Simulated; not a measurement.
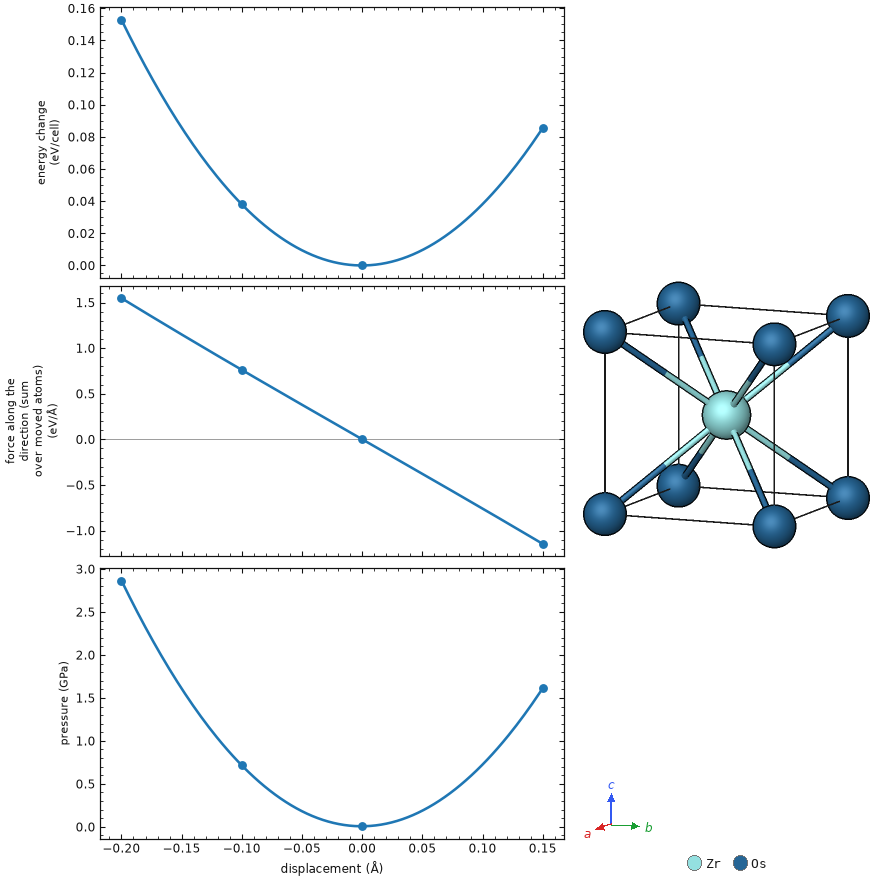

Computed with an electronic-structure code: all atoms of one element of a crystal moved along a line, all else fixed, by plane-wave density functional theory with PAW datasets, free energies less that of the undisturbed cell, pressure positive in compression; scalar-relativistic. Level: r2SCAN, no spin polarisation.

| setting | value |
| --- | --- |
| wave cutoff | 500 eV |
| k mesh | 18×18×18 |
| occupations | Gaussian |
| smearing width | 0.15 eV |
| k shift | (0, 0, 0) (mesh steps) |
| start | relaxed |
| moved element | Zr |
| direction | (0.5774, 0.5774, 0.5774) (Cartesian unit vector) |

The given structure:
```xyz
2
Lattice="3.2729 0.0000 0.0000 0.0000 3.2729 0.0000 0.0000 0.0000 3.2729" Properties=species:S:1:pos:R:3 pbc="T T T"
Zr    1.6365    1.6365    1.6365
Os    0.0000    0.0000    0.0000
```

Caption: Energy change, force along the direction (sum over moved atoms) and pressure against displacement for ZrOs, space group Pm-3m (No. 221). The cell is drawn beside the plot.

The energy rises on both sides of the starting structure, which is therefore the lowest of these points. The energy change is 0.1529 eV/cell at displacement −0.20 Å and 0.0856 eV/cell at 0.15 Å; the lowest computed point is at displacement 0.00 Å (0.0000 eV/cell), and no other minimum shows among the points. The force along the direction (sum over moved atoms) falls from 1.55 eV/Å at displacement −0.20 Å to −1.15 eV/Å at 0.15 Å, and changes sign near 0.00 Å. The pressure goes from 2.866 GPa at displacement −0.20 Å to 1.614 GPa at 0.15 Å, not monotonically, with a low of 0.007 GPa at 0.00 Å.

Timing: 4 of the runs behind this (r2SCAN single point; inputs of 2 atoms) took 14 to 83 s of wall time each, on one thread of Arm Neoverse V2. Launch command: `dft run input.yaml --threads 1 --pin off --max-ram 2560MiB --backend cpu --events-out ev --progress --plain --runs-dir out`. The hosts were shared with other jobs. The program was a development build.
